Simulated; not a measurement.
System: LaP, space group Fm-3m (No. 225).

Structure:
```
La P
1.0
     0.00000    3.01250    3.01250
     3.01250    0.00000    3.01250
     3.01250    3.01250    0.00000
La P
1 1
Cartesian
  0.0000 0.0000 0.0000
  3.0125 3.0125 3.0125
```

Method: periodic Kohn-Sham DFT of a crystal at fixed atoms, scaled to the stated factor times the given cell; pressure positive in compression. Level: LDA.

```json
{"setting": "method", "value": "frozen-core PAW"}
{"setting": "relativity", "value": "scalar"}
{"setting": "k mesh", "value": "10×10×10"}
{"setting": "occupations", "value": "Fermi–Dirac"}
{"setting": "smearing width", "value": "0.03 eV"}
{"setting": "wave cutoff", "value": "420 eV"}
{"setting": "PAW set", "value": "soft_2"}
```

V(given) is 27.34 Å³/atom.

Predict the pressure against V/V(given). The V/V(given) takes the values 0.96, 0.99, 1.02, 1.06.

The pressure falls from −0.199 GPa at V/V(given) 0.96 to −6.748 GPa at 1.06.

```tsv
V/V(given)	pressure (GPa)
0.96	-0.199
0.99	-2.534
1.02	-4.526
1.06	-6.748
```

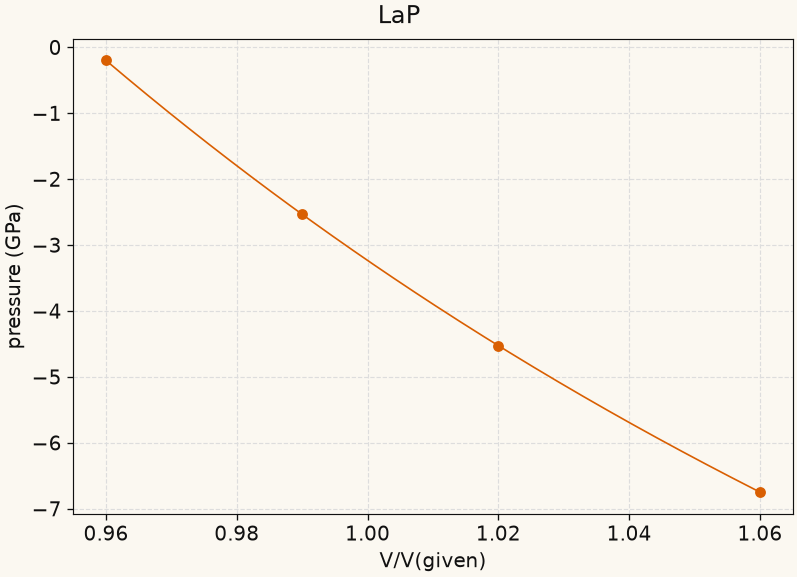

Caveats: PAW files made with PBE; no spin-orbit coupling on heavy atoms; the volumes run don't bracket the minimum of the energy, so any equilibrium value is extrapolated.

Timing: 4 timed runs behind this (inputs of 2 atoms) took 3.3 to 3.8 s of wall time each, on one thread of Arm Neoverse V2. Launch command: `dft run input.yaml --threads 1 --pin off --max-ram 3072MiB --backend cpu --events-out ev --progress --plain --runs-dir out`. The hosts were shared, and the program was a development build.
